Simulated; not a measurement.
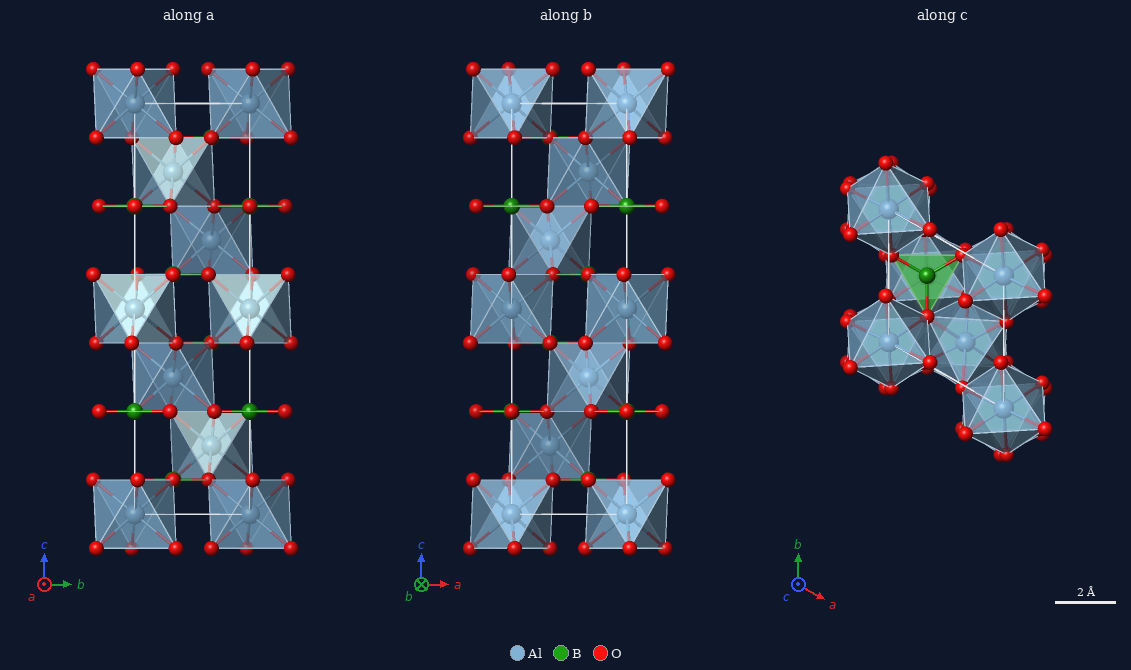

The image is a polyhedral drawing of a crystal, viewed along the a axis, along the b axis and along the c axis. One conventional unit cell is framed, with atoms on its boundary repeated. A few atoms beyond the faces are included.

The composition is AlBO₃.

### Describe the environment of the O atoms.

Each O has two Al and one B in a distorted trigonal planar arrangement (about 1.9 Å to Al, 1.4 Å to B).

### What does the coordination shell of B look like?

Three O in a trigonal planar arrangement at about 1.4 Å.

### What kind of network do the bonds form?

The bonds build a three-dimensional framework.

### Describe the polyhedra and their linking.

The polyhedra are AlO6 octahedra and BO3 triangles; they share corners.

The cell started as a structure as deposited in the Crystallography Open Database. Earlier steps of the study may have refined or changed the cell and positions. It was run through an electronic-structure code as a DFT input.

The PBE single point behind this (10 atoms in its input) took 3.7 s (wall time) on 2 threads of Arm Neoverse V1, with a peak memory of 0.38 GiB. The host was shared with other jobs. The program was a development build.
